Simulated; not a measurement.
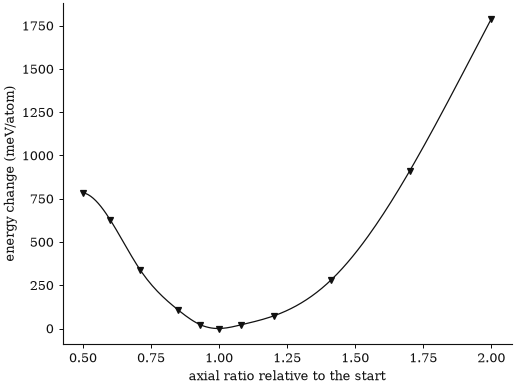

The figure shows the energy change against relative axial ratio for Zr, space group Fm-3m (No. 225).

Starting cell:
```xyz
1
Lattice="0.0000 2.2550 2.2550 2.2550 0.0000 2.2550 2.2550 2.2550 0.0000" Properties=species:S:1:pos:R:3 pbc="T T T"
Zr    0.0000    0.0000    0.0000
```

How it was computed, with an electronic-structure code: deformation of a crystal at fixed volume, lengths along the axis scaled against those across it, fractional coordinates fixed, by plane-wave density functional theory with PAW datasets, free energies less that of the undisturbed cell, pressure positive in compression; scalar-relativistic. Level: LDA, no spin polarisation.

| setting | value |
| --- | --- |
| wave cutoff | 420 eV |
| k mesh | 20×20×20 |
| occupations | Gaussian |
| smearing width | 0.15 eV |
| k shift | (0, 0, 0) (mesh steps) |
| start | as given |
| path | trigonal |
| axis direction | (0.5774, 0.5774, 0.5774) (Cartesian unit vector) |

From this curve and the settings, what does the calculation give for the pressure at the same points?

The pressure goes from −0.7 GPa at relative axial ratio 0.50 to 25.1 GPa at 2.00, not monotonically, with a low of −5.6 GPa at 1.00, and changes sign near 1.47.

```tsv
axial ratio relative to the start	pressure (GPa)
0.50	-0.7
0.60	-1.9
0.71	-4.5
0.85	-5.3
0.93	-5.5
1.00	-5.6
1.08	-5.6
1.20	-5.5
1.41	-2.2
1.70	9.2
2.00	25.1
```

Keep in mind: reference crystal is not relaxed.

Cost: 11 of the runs behind this (LDA single point) took 3.6 to 12 s of wall time each (median 11 s), on one thread (processor not recorded). Launch command: `dft run input.yaml --threads 1 --pin off --max-ram 1228MiB --backend cpu --events-out ev --progress --plain --runs-dir out`. The program was a development build.
